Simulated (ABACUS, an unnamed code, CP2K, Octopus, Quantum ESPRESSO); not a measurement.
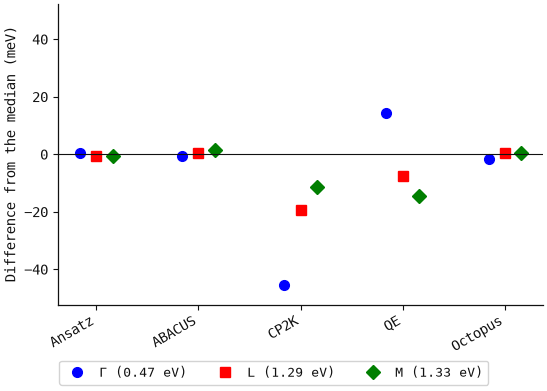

Lowest conduction level at each named k point, counted from the valence-band top at Γ, for wurtzite GaAs, space group P6_3mc, 4 atoms in the cell; a = 3.994 Å, c = 6.586 Å (hexagonal axes). Five programs ran PBE (no spin polarisation, no spin-orbit coupling) on the same cell and 8×8×4 k mesh. The plot shows each result less the median of the plane-wave and real-space runs, which the legend gives.

What spread should one expect between these programs?

Answer. The plane-wave and real-space programs (unnamed code, Octopus, Quantum ESPRESSO and ABACUS) agree within 17 meV at these points; some share their pseudopotentials, which pulls the median their way; their potentials differ as well, also in the shells treated as valence. CP2K departs by up to −45 meV (at Γ).

```csv
program,kind,valence electrons,Γ (eV),L (eV),M (eV)
unnamed code,plane waves,56,0.470,1.288,1.329
ABACUS,plane waves,56,0.469,1.289,1.331
CP2K,local basis,36,0.424,1.269,1.318
Quantum ESPRESSO,plane waves,36,0.484,1.281,1.315
Octopus,real-space grid,56,0.468,1.289,1.330
```

Settings. Unnamed-code PAW, 420 eV cutoff, Fermi-Dirac smearing of 0.05 eV (unnamed code). PseudoDojo NC SR 0.4.1 PBE standard, 1143 eV cutoff, Fermi-Dirac smearing of 0.05 eV (ABACUS). POTENTIAL_UZH As GTH-PBE-q5, Ga GTH-PBE-q13; TZVP-MOLOPT-PBE-GTH basis, Fermi-Dirac smearing of 0.05 eV (CP2K 2026.2). SSSP 1.3 efficiency PBE, 952 eV cutoff, Fermi-Dirac smearing of 0.05 eV (Quantum ESPRESSO 7.5). pseudodojo_pbe (PseudoDojo 0.5, PBE), Fermi-Dirac smearing of 0.05 eV (Octopus 16.4).

Spin-orbit coupling is left out, which matters for As. LDA, GGA and most meta-GGA functionals understate gaps. The usual form of GaAs is zincblende. CP2K: the basis of atomic orbitals isn't converged, which shifts gaps and empty levels.

Wall-clock times with 4 atoms in the input: PBE single point in the unnamed code, 7.7 s on one thread. The times give a sense of scale. The hosts were shared, and the unnamed code was a development build.
